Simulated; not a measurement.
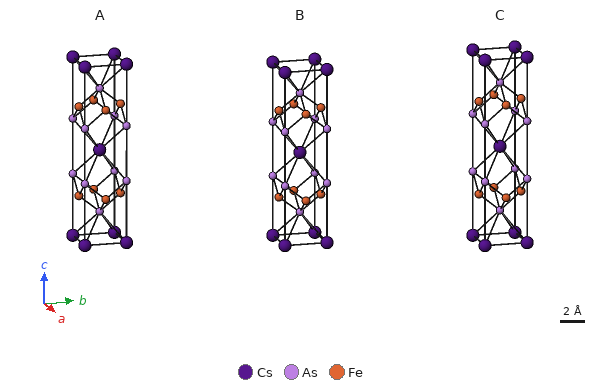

3 geometries from one relaxation of a crystal of CsFe$_{2}$As$_{2}$ (set up in I4/mmm), in shuffled order. Style: ball-and-stick. Shown: the conventional cell (2 times the calculation's cell), slightly off an axis. Lengths and directions refer to the drawn axes.

The run lets cell and atoms move.

Computed with an electronic-structure code, Kohn-Sham DFT of a periodic cell, PBEsol, built-in PAW. Settings: plane-wave cutoff 420 eV; k-point mesh 10 × 10 × 10; occupations fermi-dirac; smearing width 0.05 eV; target pressure 2 GPa; collinear spin; cell and atoms relaxed; force threshold 0.01 eV/Å; at most 40 steps.

Put them in the order of the run, from the start to the converged end.

Answer. C, A, B. They are steps 0, 1, 5, at +0.120 eV per cell of the calculation, +20.6 meV per cell of the calculation relative to the last. After 4 accepted moves (5 points after the start) the energy has fallen by 0.120 eV per cell of the calculation. With the target pressure of 2 GPa, the enthalpy E + pV changes by −0.217 eV per cell of the calculation. Largest force component: 0.94 eV/Å at the start, 0.005 eV/Å at the end. The pressure goes from −4.31 to 2.00 GPa. At 1 point the geometry stayed and the basis and grid were re-selected for the new cell (energy shift of 1.1 meV per cell of the calculation at most each time). The largest moves relative to the cell, 0.010 Å, are those of As atoms. Fe and Cs stay in place. Cell: a = b 3.672 → 3.661 Å (−0.3 %), c 16.013 → 14.955 Å (−6.6 %). Volume −7.2 %. Among the contacts that change: As–Cs 3.599 → 3.487 Å, As–Fe 2.378 → 2.305 Å, Cs–Cs 3.672 → 3.661 Å, Fe–Fe 2.596 → 2.589 Å. Bond angles that change, for instance: As–Fe–As 101.1° → 105.1°, As–Fe–As 113.8° → 111.7°. The space group stays I4/mmm (No. 139).

Limits of the set-up: only the magnetic order of this start and cell was tried (total moment 1.6 μB per cell).

Time and hardware: the PBEsol cell relaxation behind this (5 atoms in its input) took 9.2 min (wall time) on 2 threads of Arm Neoverse N1, with a peak memory of 1 GiB. Command: `dft run input.yaml --threads 2 --pin off --max-ram 5632MiB --backend cpu --events-out ev --progress --plain --runs-dir out`. The host was shared with other jobs. The program was a development build.
